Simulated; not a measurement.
## Single-point calculation of SnO₂

SnO₂ (Pnnm, 6 atoms in the cell), computed with DFT PBE, scalar-relativistic, plane waves, PAW, no spin polarisation.

The structure derives from an entry of the Crystallography Open Database. It belongs to a series of runs on one base structure; here: mode 4 (110.0 1/cm) frozen in, largest displacement +0.025 A.

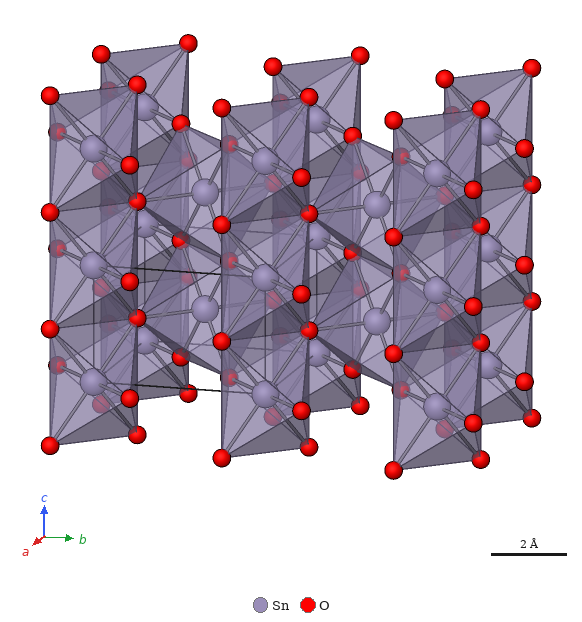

*The structure (polyhedral view of the cell of the calculation, repeated 1 × 2 × 2, seen slightly off an axis; polyhedra are completed across the faces of the cell). An atom can appear more than once, as a periodic image.*

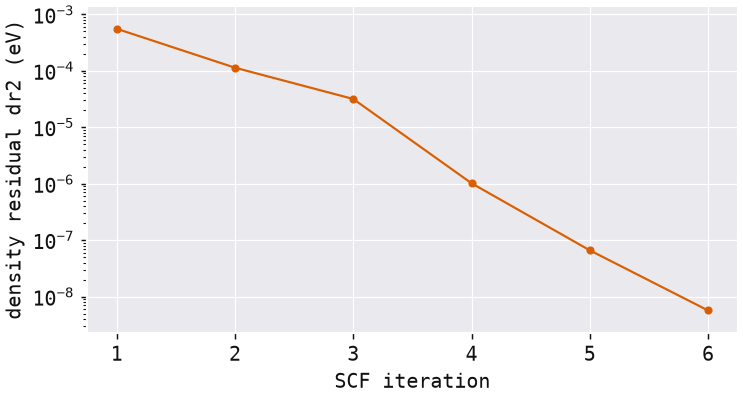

*Convergence of the self-consistent field: density residual dr2 against the SCF iteration.*

The residual falls at every step.

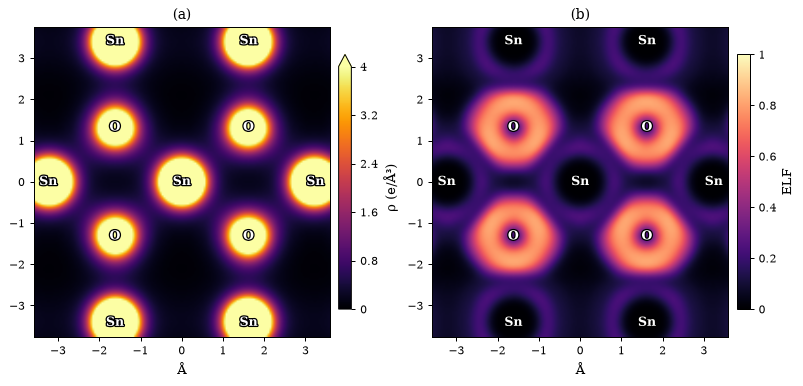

*(a) valence electron density; (b) ELF on the (110) plane of the conventional cell.*

The section cuts through Sn and O sites. Sn–O (2.09 Å): ρ at the midpoint is about 0.63 e/Å³; the ELF is about 0.25 at the midpoint. Away from the nuclei the density in this plane falls to 0.04 e/Å³ at its lowest. The plotted fields are those of the smooth pseudo-waves, so they aren't physical inside the PAW spheres.

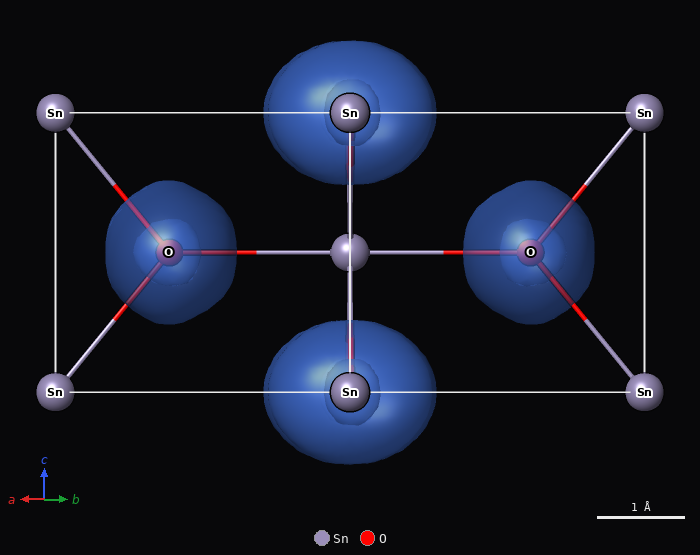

*Isosurface of the electron localisation function at 0.7 (blue), seen along [110]. Core shells and regions of very low density are left out. Sticks mark near contacts. The outline is the cell set on symmetry axes.*

Values along some short contacts: Sn–O (2.09 Å): the ELF is about 0.25 at the midpoint.

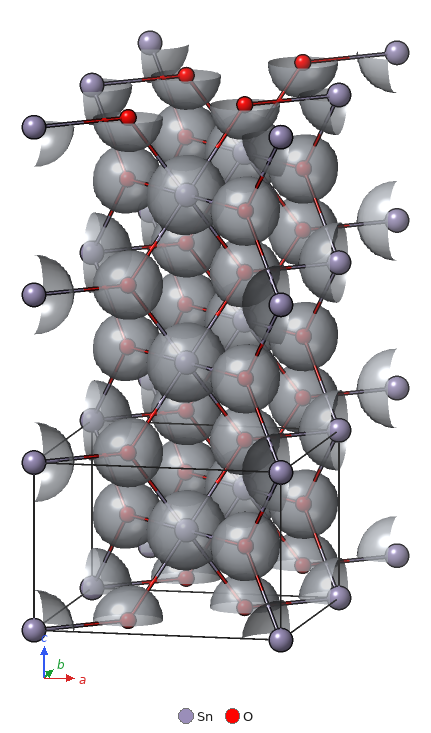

*Isosurface of the valence charge density (pseudo) at 1.5 e/Å³ (grey), seen slightly off an axis. Sticks mark near contacts. The outline is the cell set on symmetry axes.*

At this value the density breaks into separate islands; it holds about 60 % of the electrons treated as valence (semicore included). It is pinched off along the Sn–O (2.09 Å) contacts. On the grid the lowest density along these lines, outside the cores, is 0.63 e/Å³ (Sn–O, 2.09 Å).

These pictures come from the run below.

## Input file
```yaml
crystal:
  lattice:
    - [4.8277050007, 0.0, 0.0]
    - [0.0, 4.8277050007, 0.0]
    - [0.0, 0.0, 3.2379909335]
  atoms:
    - { symbol: Sn, position: [0.0, 0.0, 0.0] }
    - { symbol: Sn, position: [0.5, 0.5, 0.5] }
    - { symbol: O, position: [0.3102667996, 0.3029433738, 0.0] }
    - { symbol: O, position: [0.1897332004, 0.8029433738, 0.5] }
    - { symbol: O, position: [0.6897332004, 0.6970566262, 0.0] }
    - { symbol: O, position: [0.8102667996, 0.1970566262, 0.5] }
basis:
  ecutwfc: 420
kpoints:
  mp_grid: { grid: [6, 6, 8] }
hamiltonian:
  xc: pbe
scf:
  occupations: { method: gaussian, width: 0.05 }
output:
  forces: true
  stress: true
  eigenvalues: true
  write_density: true
  write_potential: true
  elf: true
  volumetric_format: npy
```

Launch command:
```bash
dft run input.yaml --threads 2 --pin off --max-ram 5120MiB --backend cpu --events-out ev --progress --plain --runs-dir out
```

## Output
```
Engine: dft, aarch64-unknown-linux-gnu
Pseudopotentials: kind: paw
Pseudopotential: Sn, paw, valence charge 14, recommended cutoff 420 eV (normal), Sn.paw
Pseudopotential: O, paw, valence charge 6, recommended cutoff 420 eV (normal), O.paw
Functional definition: PBE
  parameter kappa = 0.804
  parameter beta = 0.06672455060314922
  exchange = pbe_x(kappa = kappa, mu = beta*pi^2/3)
  correlation = pbe_c(beta = beta)
Crystal: 6 atoms, lattice volume = 75.467 Å³
Basis set: ecut = 420 eV, 1495 PW (Γ), exchange–correlation on 72×72×48 points (8 copies of the dense FFT grid, shifted against one another)
Bands: 32, of which v1, the nominal top of the filled ones, is band 26 counted from 1 (25 counted from 0)
Symmetry: 8 space group operations
Space group: Pnnm (ITA 58), of the structure as read, at distance tolerance 4.2e-5 Å
k-points: 80 of 288
Non-local potential: Sn, projectors of the file, l = 0: 2, l = 1: 2, l = 2: 2, l = 3: 2
Non-local potential: O, projectors of the file, l = 0: 2, l = 1: 2, l = 2: 1
PAW form: soft (Blöchl's): semilocal exchange-correlation on the pseudo side does not see the compensation charge
PAW one-centre angular grid: Sn, 590 points (default); XC on 64 Gauss nodes
PAW one-centre angular grid: O, 110 points (default); XC on 64 Gauss nodes
Initial density: superposition of atomic densities (neutral atoms: chi_scale 0, normalization atom), corrected by the library's trained network
Initial wavefunctions: pseudopotential atomic-orbital guess
Functional: x = pbe(κ = 0.804, μ = 0.2195149727645171), c = pbe(β = 0.06672455060314922)
SCF iter   1: F=—  HF=-14317.966221 eV  |F-HF|=—  |Δ(HF+E_count)|=         —  Δρ=1.29e-3  dr2=5.58e-4  ethr=1.77e-3  ⟨swp⟩=5.9  Hψ=11209  notcnv=0  defer=9
preconditioner: auto → Resta (q_TF=auto, 2.564 Å⁻¹)  ε∞=3.6  [insulator: Δε(μ)=0.690 eV  Ē_g=19.257 eV  σ=0.050 eV  W_gap=1.00  n_scr=18 (ndim 8)  ℏωp=30.8 eV  f_vac=0.035  D(μ)=0.00/eV (n_scr^D=0)  ε∞_Penn≈3.6]
SCF iter   2: F=—  HF=-14317.968037 eV  |F-HF|=—  |Δ(HF+E_count)|=   1.82e-3  Δρ=6.25e-4  dr2=1.14e-4  ethr=1.07e-6  ⟨swp⟩=2.2  Hψ=5303  notcnv=0  defer=16
SCF iter   3: F=—  HF=-14317.968295 eV  |F-HF|=—  |Δ(HF+E_count)|=   2.58e-4  Δρ=2.66e-4  dr2=3.18e-5  ethr=2.18e-7  ⟨swp⟩=2.9  Hψ=4558  notcnv=0  defer=16
SCF iter   4: F=—  HF=-14317.968296 eV  |F-HF|=—  |Δ(HF+E_count)|=   8.35e-7  Δρ=3.92e-5  dr2=1.02e-6  ethr=6.12e-8  ⟨swp⟩=2.0  Hψ=3483  notcnv=0  defer=16
iter 5 did not close the SCF: its close was put off for the readings that it lacked (scf_convergence_deferred on its scf_iter line)
SCF iter   5: F=-14317.968298 eV  HF=-14317.968298 eV  |F-HF|=9.38e-8  |Δ(HF+E_count)|=   1.60e-6  Δρ=1.16e-5  dr2=6.60e-8  ethr=1.97e-9  ⟨swp⟩=2.1  Hψ=3784  notcnv=0  defer=16
SCF iter   6: F=-14317.968298 eV  HF=-14317.968298 eV  |F-HF|=2.59e-9  |Δ(HF+E_count)|=   1.12e-7  Δρ=3.53e-6  dr2=5.67e-9  ethr=1.27e-10  ⟨swp⟩=10.0  Hψ=18308  notcnv=0
SCF 1 converged in 6 iterations: F = -14317.968298 eV  dr2 = 5.67e-9
  greatest PAW one-centre occupation: 0.996 electrons in one spin orbital (limit 2), on the Sn atom at site 1 (counted from 0), in its partial waves of l = 2
SCF converged after 6 iterations
Free energy (F): -14317.968298 eV
Harris-Foulkes:  -14317.968298 eV  (|F-HF|=2.59e-9)
Internal energy: -14317.968298 eV  (E = F + TS)
E sigma→0 (E₀):  -14317.968298 eV
Fermi energy:    9.079722 eV
--- Per-component energies (eV) ---
  E_band       = -154.751987
  E_kinetic    = 1077.970513
  E_local      = -2963.325716  (includes V_loc(G=0)·N_el)
  E_nonlocal   = 133.831045
  E_hartree    = 1523.824671
  E_xc         = -1053.237405
  E_vxc        = -561.650293  (∫ρ·V_xc dr)
  E_paw        = -8928.340749  (= ΣΔE_a)
  E_vpaw       = -889.235882  (= ΣTr[D̂ρ^β])
  E_aug_tail   = 0.009862  (compensation charges beyond the density's cutoff)
  E_ewald      = -4108.700519
  E_smearing   = -0.000000  (= −TS)
  E_closure    = -0.000000  (closes the sum)
  Σ components = -14317.968298   (vs F -14317.968298, Δ=0.00e0)
--- Forces (eV/Å), atoms counted from 1 ---
  atom   1  Sn     0.00000000     0.00000000     0.00000000
  atom   2  Sn     0.00000000     0.00000000     0.00000000
  atom   3  O     -0.01415374     0.01122247     0.00000000
  atom   4  O      0.01415374     0.01122247     0.00000000
  atom   5  O      0.01415374    -0.01122247     0.00000000
  atom   6  O     -0.01415374    -0.01122247     0.00000000
  max |Σ_I F_I| component: 3.47e-18 eV/Å
--- Stress (GPa, compression-positive) ---
        0.117814       0.000000       0.000000
        0.000000      -0.171932       0.000000
        0.000000       0.000000      -0.014302
  P = ⅓ Tr σ = -0.0228 GPa (-0.228 kbar)
--- Band table (eV; the first three rows and the last of 80) ---
  k-point 0: bands = ["-12.2976", "-11.6409", "-11.4406", "-11.4151", "-11.4141", "-11.3416", "-11.3158", "-11.2469", "-11.2150", "-11.2147", "-9.9089", "-8.2099", "-8.1866", "-6.6838", "0.7852", "4.7926", "4.9073", "4.9729", "5.8405", "6.7599", "6.7742", "7.4813", "7.5033", "7.9969", "8.0153", "8.7353", "9.4241", "14.4430", "14.8116", "14.8315", "18.8847", "18.9728"]
  k-point 1: bands = ["-12.2324", "-11.5722", "-11.5344", "-11.5338", "-11.4169", "-11.3511", "-11.3108", "-11.2472", "-11.2317", "-11.2311", "-9.8241", "-8.0044", "-7.9832", "-6.7863", "0.7853", "4.8365", "4.9302", "5.0379", "5.7533", "5.9393", "6.6267", "6.9452", "6.9710", "8.0243", "8.0350", "8.6208", "10.4334", "14.7198", "15.4352", "15.4527", "17.9181", "19.8981"]
  k-point 2: bands = ["-12.0620", "-11.7870", "-11.7868", "-11.4610", "-11.3533", "-11.3462", "-11.2977", "-11.2644", "-11.2638", "-11.2491", "-9.5430", "-7.5403", "-7.5242", "-7.1077", "0.8344", "4.1778", "4.6423", "5.2666", "5.3325", "5.9772", "6.0297", "6.1948", "6.2262", "7.9322", "7.9380", "8.2868", "12.0162", "15.1052", "16.8158", "16.8215", "17.2954", "19.9302"]
  k-point 79: bands = ["-12.0919", "-12.0919", "-11.6686", "-11.6686", "-11.3085", "-11.3085", "-11.2609", "-11.2609", "-11.2178", "-11.2178", "-8.1974", "-8.1974", "-6.9848", "-6.9848", "1.0087", "1.0087", "3.9721", "3.9721", "6.2368", "6.2368", "6.3144", "6.3144", "7.8259", "7.8259", "7.9647", "7.9647", "13.1042", "13.1042", "17.3658", "17.3658", "19.3193", "19.3193"]
```

## Key numbers

| quantity | value |
| --- | --- |
| outcome | converged |
| space group (tolerance 0.01 Å) | Pnnm (58) |
| electrons treated | 52 |
| free energy | −14317.9683 eV |
| Fermi energy | 9.080 eV |
| gap on the k-point mesh | 0.69 eV |
| pressure | −0.02 GPa |
| largest force (length of the vector) | 0.018 eV/Å |
| hardware | 2 threads of Arm Neoverse V2, 24 GiB of memory available, shared host |
| wall time | 5.5 s (CPU time 11 s) |
| peak memory | 0.41 GiB |
